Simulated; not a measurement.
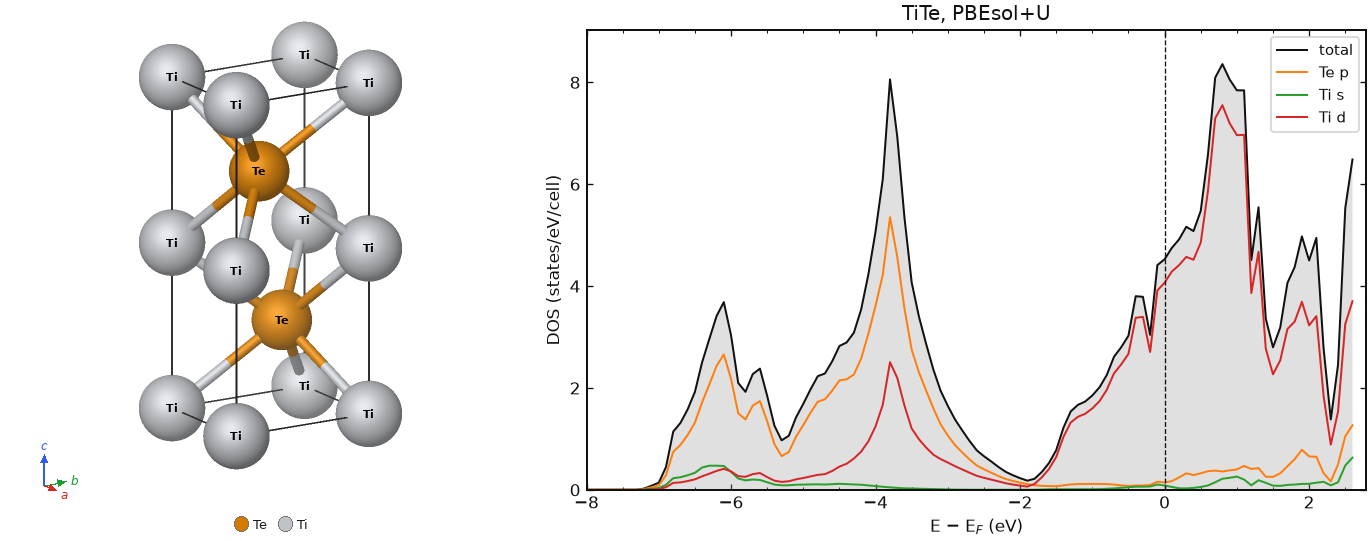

Density of states, beside the structure. Energies are counted from the Fermi level. The partial curves are projected on Löwdin-orthogonalised atomic shells.

Calculation on NiAs-type TiTe, space group P6_3/mmc, 4 atoms in the cell; a = 3.842 Å, c = 6.403 Å (hexagonal axes).

Level of theory: PBEsol, Ti d U = 2 eV, built-in PAW, no spin polarisation, no spin-orbit coupling, 8×8×4 k mesh in the self-consistent step, 420 eV cutoff, Fermi-Dirac smearing of 0.05 eV.

> What is the density of states at the Fermi level?

It is a metal. The density of states at the Fermi level is about 4.3 per eV and cell (mean within 0.25 eV), or 1.1 per atom.

> Which states dominate at the Fermi level?

By projected weight, the states within 0.3 eV of the Fermi level are Ti d almost alone.

The density of states comes from the program's own step for it, whose mesh and broadening can differ from those of the self-consistent step. U without spin polarisation on a metal has little footing. The U is typed as a test and isn't derived for this compound. Spin-orbit coupling is left out, which matters for Te. The PAW data sets were made with another functional. The k mesh is thin for a metal, so its Fermi level is uncertain. The cell is at 5 GPa in this functional.

Timing: the run behind this (4 atoms in its input) took 8.6 s of wall time on 2 threads of Intel Xeon Platinum 8259CL (Skylake/Cascade Lake), with a peak memory of 0.54 GiB. Command: `dft run input.yaml --threads 2 --pin off --max-ram 5632MiB --backend cpu --events-out ev --progress --plain --runs-dir out`. The host was shared with other jobs. The program was a development build.
